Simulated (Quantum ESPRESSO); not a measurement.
**Run report: Y, geometry relaxation**

System: Y (P6₃/mmc, 4 atoms in the cell).
Method: Kohn-Sham DFT of a periodic cell, PBEsol, spin-orbit coupling, PseudoDojo 0.4 FR PBEsol standard, no spin polarisation (Quantum ESPRESSO 7.5).

The structure derives from a Materials Project entry. The geometry was changed: volume scaled by 0.88.

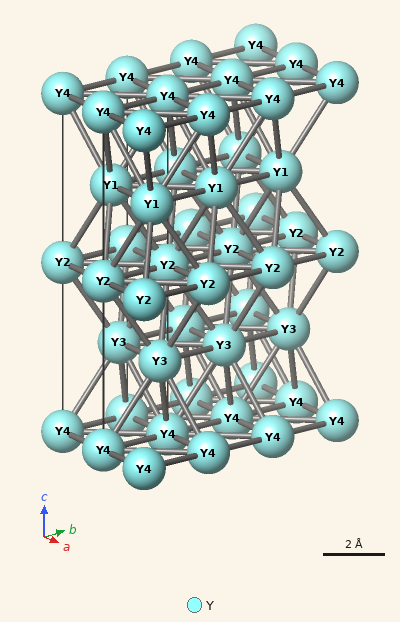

**Figure 1.** The starting structure (ball-and-stick view of the cell of the calculation, repeated 2 × 3 × 1, seen slightly off an axis; atoms are numbered from 1 in the order of the input). An atom can appear more than once, as a periodic image.

Input
```python
import numpy as np
from ase.calculators.espresso import Espresso, EspressoProfile
from ase.io import read

atoms = read('Y.xyz')

input_data = {
    'control': {'calculation': 'scf', 'prefix': 'pwscf', 'outdir': './tmp', 'tprnfor': True, 'tstress': True, 'disk_io': 'low'},
    'system': {'ecutwfc': 72.0, 'nbnd': 62, 'occupations': 'smearing', 'smearing': 'fd', 'degauss': 0.00367493, 'noncolin': True, 'lspinorb': True},
    'electrons': {'conv_thr': 8e-10, 'electron_maxstep': 120, 'mixing_beta': 0.5},
}
pseudopotentials = {'Y': 'Y.upf'}
profile = EspressoProfile(command='pw.x', pseudo_dir='pseudo')
dft = Espresso(profile=profile, input_data=input_data, pseudopotentials=pseudopotentials, kpts=(3, 3, 1), koffset=(0, 0, 0))
atoms.calc = dft

from ase.optimize import BFGSLineSearch
done = BFGSLineSearch(atoms, trajectory='opt.traj').run(fmax=0.02, steps=30)
print('converged', done)
print(f'energy {atoms.get_potential_energy():.8f} eV')
print('forces (eV/A)')
print(np.round(atoms.get_forces(), 6))
print('stress (eV/A^3, Voigt)')
print(np.round(atoms.get_stress(), 8))
print(f'Fermi level {dft.get_fermi_level():.4f} eV')
```

File Y.xyz
```
4
Lattice="3.4905916647 0.0000000000 0.0000000000 -1.7452958324 3.0229410559 0.0000000000 0.0000000000 0.0000000000 11.3500402697" Properties=species:S:1:pos:R:3 pbc="T T T"
Y      1.7452958325      1.0076470185      8.5125302023
Y      0.0000000000      0.0000000000      5.6750201348
Y     -0.0000000002      2.0152940374      2.8375100674
Y      0.0000000000      0.0000000000      0.0000000000
```

Run as:
```bash
OMP_NUM_THREADS=1 python run.py
```

Output
```
Step[ FC]          Energy          fmax
BFGSLineSearch:    0[  0]    -4438.587976       0.0000
converged True
energy -4438.58797575 eV
forces (eV/A)
[[-0. -0.  0.]
 [ 0.  0.  0.]
 [ 0.  0.  0.]
 [-0. -0. -0.]]
stress (eV/A^3, Voigt)
[-0.01156052 -0.01156052 -0.00494979  0.         -0.         -0.        ]
Fermi level 10.3970 eV
```

Summary

```json
{"quantity": "outcome", "value": "converged"}
{"quantity": "space group (tolerance 0.01 Å)", "value": "P6₃/mmc (194)"}
{"quantity": "electrons treated", "value": "44"}
{"quantity": "free energy", "value": "−4438.5884 eV"}
{"quantity": "Fermi energy", "value": "10.397 eV"}
{"quantity": "gap on the k-point mesh", "value": "none (metallic)"}
{"quantity": "pressure", "value": "1.50 GPa"}
{"quantity": "final volume", "value": "119.76 Å³"}
{"quantity": "largest force (length of the vector)", "value": "under 0.001 eV/Å"}
{"quantity": "hardware", "value": "1 thread of AMD EPYC (Zen 3), 24 GiB of memory available, shared host"}
{"quantity": "wall time", "value": "42 s"}
{"quantity": "peak memory", "value": "0.29 GiB"}
```

Points of doubt noted for this run: coarse mesh. The k-point mesh may be coarse for a cell of this size, so the results may not be converged.
